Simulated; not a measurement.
# TiO: what the fields show

Input

```
crystal:
  lattice:
    - [4.7543625289, -2.1209078967, 0.0090394907]
    - [4.7543625289, 2.1209078967, 0.0090394907]
    - [-1.7846056938, 0.0, 5.6925991254]
  atoms:
    - { symbol: Ti, position: [0.0, 0.0, 0.5] }
    - { symbol: Ti, position: [0.3376777643, 0.3376777643, 0.1730956906] }
    - { symbol: Ti, position: [0.6623222357, 0.6623222357, 0.8269043094] }
    - { symbol: Ti, position: [0.3520245363, 0.3520245363, 0.6757678669] }
    - { symbol: Ti, position: [0.6479754637, 0.6479754637, 0.3242321331] }
    - { symbol: O, position: [0.1728377978, 0.1728377978, 0.3471327567] }
    - { symbol: O, position: [0.8271622022, 0.8271622022, 0.6528672433] }
    - { symbol: O, position: [0.1739831439, 0.1739831439, 0.8301935826] }
    - { symbol: O, position: [0.8260168561, 0.8260168561, 0.1698064174] }
    - { symbol: O, position: [0.5, 0.5, 0.0] }
basis:
  ecutwfc: 420
kpoints:
  mp_grid: { grid: [10, 10, 6] }
hamiltonian:
  xc: pbe
scf:
  occupations: { method: gaussian, width: 0.1 }
output:
  forces: true
  stress: true
  eigenvalues: true
  write_density: true
  write_potential: true
  elf: true
  volumetric_format: npy
relax:
  adjacent_minimum: "off"
  f_tol: 0.01
  max_steps: 30
  cell: { stress_tol: 0.1, fix: [volume] }
```

Run with:

```sh
dft run input.yaml --threads 2 --pin off --max-ram 5120MiB --backend cpu --events-out ev --progress --plain --runs-dir out
```

Below, planes, directions and counts refer to the conventional cell (a = 9.50 Å, b = 4.24 Å, c = 5.98 Å, α = 90.00°, β = 107.34°, γ = 90.00°).

The fields are those of the relaxed geometry.

Space group C2/m; changed on purpose from its base cell (volume × 1.06, shape and atoms relaxed); computed pressure about −10 GPa in this cell; computed without spin polarisation.

All numbers below come from DFT PBE, scalar-relativistic, plane waves, PAW.

In a PAW calculation such maps are meaningful between the atoms, not at the nuclei.

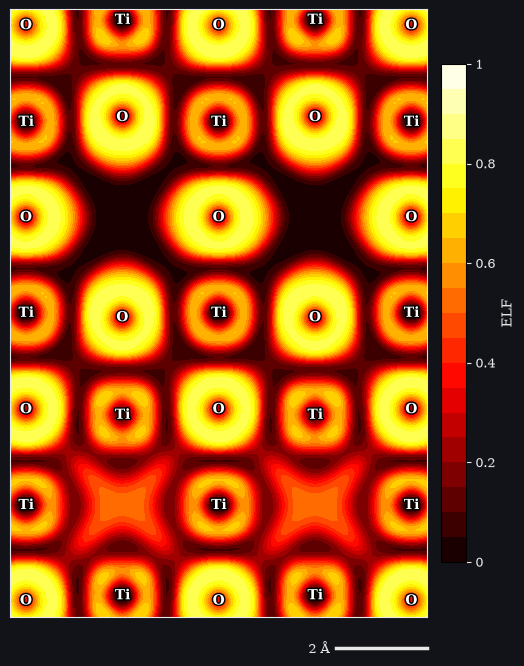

Figure 1. ELF on the (101) plane of the conventional cell.

> Read the bonding off the picture.

The section cuts through Ti and O sites. Ti–O (2.11 Å): the ELF peaks at about 0.85 in the valence shell of O, 0.6 Å from its nucleus, and is about 0.10 at the midpoint (no shared electron pair shows on this line). Ti–O (2.12 Å): the ELF peaks at about 0.85 in the valence shell of O, 0.6 Å from its nucleus, and is about 0.15 at the midpoint (no localised pair shows between them). Ti–Ti (2.90 Å): the ELF is about 0.30 at the midpoint; no localised pair shows between them. The features right at Ti lie inside the PAW spheres, where the map follows smoothed inner orbitals and isn't to be read closely.

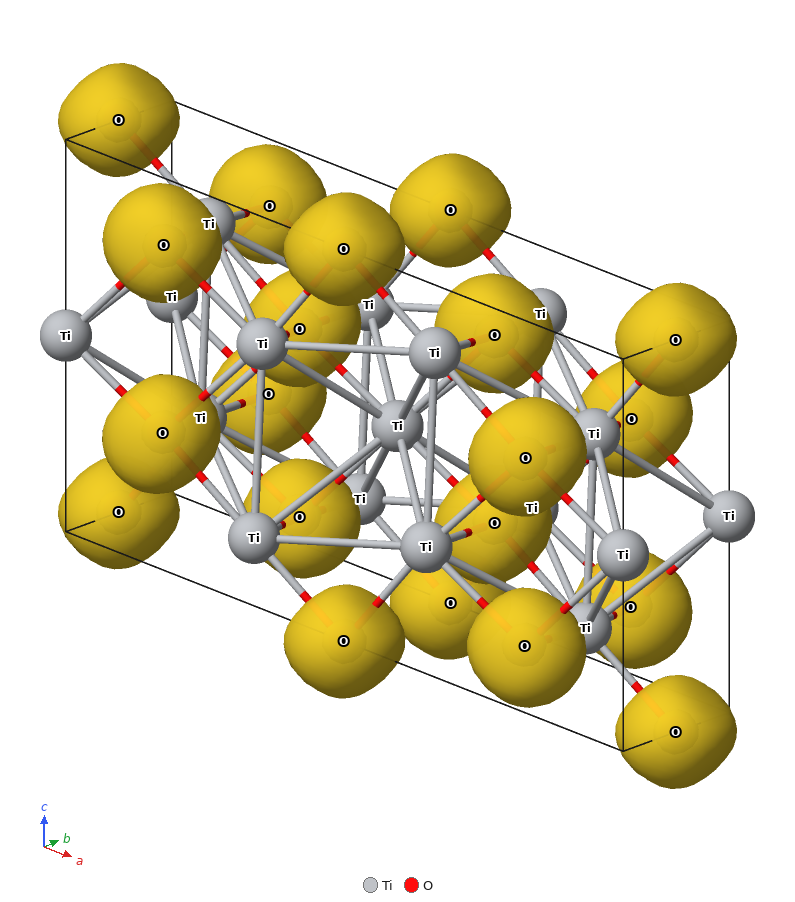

Figure 2. Isosurface of the ELF at 0.65 (yellow), seen slightly off an axis. Only the valence region is drawn (cores and ρ < 0.01 e/Å³ removed). Sticks mark near contacts.

> What do the ELF domains correspond to?

At this value the surface marks out ten regions wrapped around O (the valence shell of each), counted in one cell of 20 atoms. Regions shared between cells count once.


Ti–O (2.02 Å): the ELF peaks at about 0.80 in the valence shell of O, 0.6 Å from its nucleus, and is about 0.15 at the midpoint; no localised pair shows between them. Ti–Ti (2.80 Å): the ELF is about 0.25 at the midpoint: no shared electron pair shows on this line.

> Does the calculation make it a metal, or give it a gap?

It has no gap at the Fermi level in this calculation; for some compounds with open d or f shells that is a failure of the functional, or of the magnetic order tried, and not a property.

Time and hardware: the PBE fixed-volume relaxation behind this (10 atoms in its input) needed 2 min of wall time on 2 threads of Intel Xeon Platinum 8488C (Sapphire Rapids), with a peak memory of 1.1 GiB. The host was shared, so the time is rough. The program was a development build.
